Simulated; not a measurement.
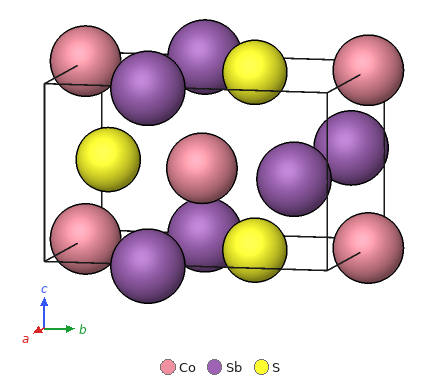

We look at a spheres-only model of the crystal slightly off an axis. The simulation cell is outlined; an atom on or near a face, edge or corner is repeated at each equivalent position.

```
CELL_PARAMETERS angstrom
4.90972 0.00000 0.00000
0.00000 5.89609 0.00000
0.00000 0.00000 3.63519
ATOMIC_POSITIONS crystal
Co 0.28060 0.00000 0.00000
Co 0.71940 0.50000 0.50000
Sb 0.04120 0.37400 0.00000
Sb 0.95880 0.87400 0.50000
S 0.45400 0.63370 0.00000
S 0.54600 0.13370 0.50000
```

All computed values are from DFT, PAW plane waves, r2SCAN+U. Settings: plane waves to 500 eV, k-mesh 4×3×5, Fermi-Dirac smearing of 0.01 eV, U = 1.94 eV and J = 0.66 eV on Co d, collinear spins. The state is antiferromagnetic.

Q: What does a Bader analysis give?

A: Co +0.26 e; Sb +0.51 e; S -0.77 e.

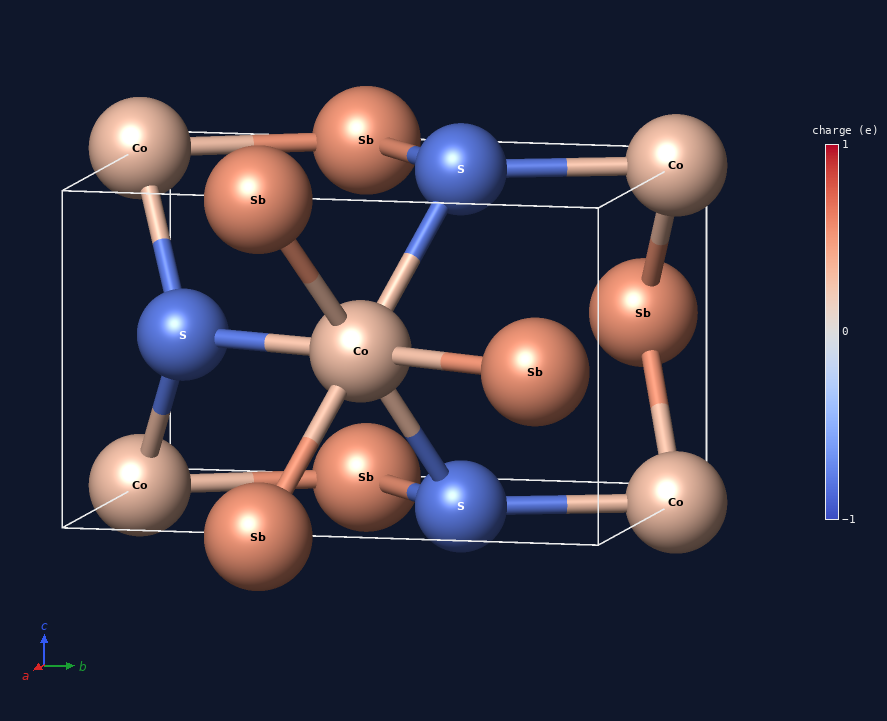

The atoms coloured by those charges.

Note that this is a structure as deposited in the Crystallography Open Database, scaled to 102.3 % of the listed volume, and that it hasn't been relaxed. It went into a calculation with the program.

The run behind this (6 atoms in its input) needed 8 min of wall time on one thread (processor not recorded). The program was a development build.
